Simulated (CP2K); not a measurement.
Input

```
&GLOBAL
  PROJECT inas_scf
  RUN_TYPE ENERGY_FORCE
  PRINT_LEVEL LOW
&END GLOBAL
&FORCE_EVAL
  METHOD QS
  STRESS_TENSOR ANALYTICAL
  &DFT
    BASIS_SET_FILE_NAME BASIS_MOLOPT_UZH
    POTENTIAL_FILE_NAME POTENTIAL_UZH
    &MGRID
      CUTOFF 450
      REL_CUTOFF 60
      NGRIDS 4
    &END MGRID
    &QS
      METHOD GPW
      EPS_DEFAULT 1.0E-9
    &END QS
    &KPOINTS
      SCHEME MONKHORST-PACK 8 8 8
      GAMMA_CENTERED T
      SYMMETRY T
      SYMMETRY_BACKEND SPGLIB
    &END KPOINTS
    &SCF
      SCF_GUESS ATOMIC
      EPS_SCF 1.0E-6
      MAX_SCF 100
      ADDED_MOS 10
      CHOLESKY OFF
      EPS_EIGVAL 1.0E-7
      &DIAGONALIZATION ON
        ALGORITHM STANDARD
      &END DIAGONALIZATION
      &MIXING ON
        METHOD BROYDEN_MIXING
        ALPHA 0.4
        BETA 1.5
        NBUFFER 8
      &END MIXING
      &SMEAR ON
        METHOD FERMI_DIRAC
        ELECTRONIC_TEMPERATURE [K] 580.226
      &END SMEAR
    &END SCF
    &XC
      &XC_FUNCTIONAL PBE
      &END XC_FUNCTIONAL
    &END XC
    &PRINT
      &KPOINTS ON
      &END KPOINTS
      &MULLIKEN ON
      &END MULLIKEN
      &MO ON
        ENERGIES T
        OCCUPATION_NUMBERS T
        &EACH
          QS_SCF 0
        &END EACH
        ADD_LAST NUMERIC
      &END MO
      &LOWDIN ON
      &END LOWDIN
      &HIRSHFELD ON
        SHAPE_FUNCTION DENSITY
      &END HIRSHFELD
      &E_DENSITY_CUBE ON
        STRIDE 1
      &END E_DENSITY_CUBE
      &V_HARTREE_CUBE ON
        STRIDE 1
      &END V_HARTREE_CUBE
      &ELF_CUBE ON
        STRIDE 1
      &END ELF_CUBE
    &END PRINT
  &END DFT
  &SUBSYS
    &CELL
      ABC 4.2680965312 4.2680965313 4.3251916781
      ALPHA_BETA_GAMMA 60.4357201656 60.4357201654 60.0000000005
      PERIODIC XYZ
    &END CELL
    &COORD
      In  0.0000000000 0.0000000000 0.0000000000
      As  6.4021447968 3.6962800219 2.6659379620
    &END COORD
    &KIND In
      BASIS_SET TZVP-MOLOPT-PBE-GTH-q13
      POTENTIAL GTH-PBE-q13
    &END KIND
    &KIND As
      BASIS_SET TZVP-MOLOPT-PBE-GTH-q5
      POTENTIAL GTH-PBE-q5
    &END KIND
    &PRINT
      &ATOMIC_COORDINATES ON
      &END ATOMIC_COORDINATES
      &CELL ON
      &END CELL
    &END PRINT
  &END SUBSYS
  &PRINT
    &FORCES ON
    &END FORCES
    &STRESS_TENSOR ON
    &END STRESS_TENSOR
  &END PRINT
&END FORCE_EVAL
```

Command:

```sh
OMP_NUM_THREADS=1 cp2k.psmp -i inas_scf.inp -o inas_scf.out
```

Below, planes, directions and counts refer to the conventional cell (a = 4.27 Å, b = 4.27 Å, c = 10.66 Å, α = 90.00°, β = 90.00°, γ = 120.00°).

Space group R3m; changed on purpose from its base cell (strain c = 0.02); computed pressure about 4 GPa in this cell.

All numbers below come from Kohn-Sham DFT of a periodic cell, PBE, GTH-PBE with UZH-TZVP basis (CP2K 2026.2).

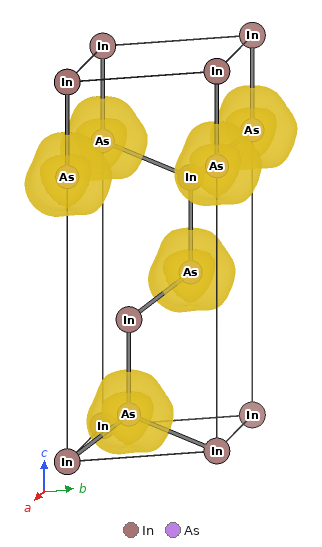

InAs. Isosurface of the ELF at 0.75 (yellow), seen slightly off an axis. Core shells and regions of very low density are left out. Sticks mark near contacts.

In a pseudopotential calculation such maps are meaningful between the atoms, not at the nuclei.

**Where are the electrons localised?**

The ELF exceeds this value in three regions wrapped around As (the valence shell of each), counted in one cell of 6 atoms. Any copies at cell faces, edges or corners count once.

Values along some short contacts:
In–As (2.62 Å): the ELF is about 0.55 at the midpoint. In–As (2.67 Å): the ELF is about 0.55 at the midpoint.

The PBE single point behind this (2 atoms in its input) took 67 s on one thread of Arm Neoverse V1. The host was shared with other jobs, which can slow a run.
